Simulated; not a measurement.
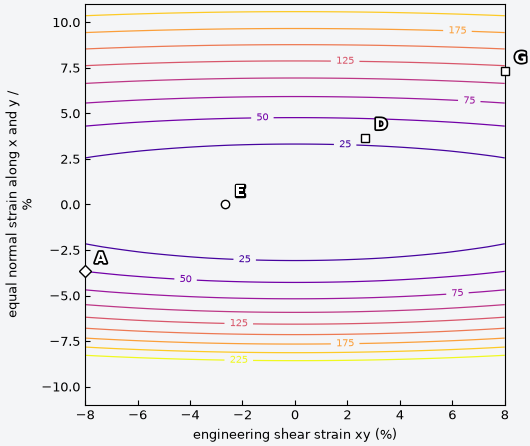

SnO (Pmn2_1, No. 31; 4 atoms in the cell). The energy is mapped over two homogeneous strains (x along [1 0 0], y along [0 1 0], z along [0 0 1] of the conventional cell). The first coordinate is: engineering shear strain xy; the second: equal normal strain along x and y. Nothing is relaxed (fractional coordinates fixed). The grid has 7 × 7 points; 28 points were computed and 21 follow by symmetry. Points are written as (first, second). Energies: meV/atom, counted from the lowest grid point. Method: DFT PBE+D3(BJ), scalar-relativistic, plane waves, PAW. Settings: cutoff 520 eV, k-mesh 8×6×8 in the order of the run's cell vectors, gaussian smearing 0.05 eV, no spin polarisation.

The picture shows contour lines labelled in meV/atom (none above 225), lettered points. Between grid points the surface is interpolated.

**Is E the lowest point of the computed grid?**

No. E lies 1.3 meV/atom above the lowest grid point, which is at (0.0 %, 0.0 %).

**Rank the lettered points by energy, lowest first.**

E (1.3 meV/atom), D (31 meV/atom), A (50 meV/atom), G (117 meV/atom).

Cost: the run behind this (4 atoms in its input) took 5.4 min of wall time on one thread of Intel Xeon 6975P-C (Granite Rapids). Command: `dft run input.yaml --threads 1 --pin off --max-ram 2048MiB --backend cpu --events-out ev --progress --plain --runs-dir out`. The host was shared with other jobs. The program was a development build.
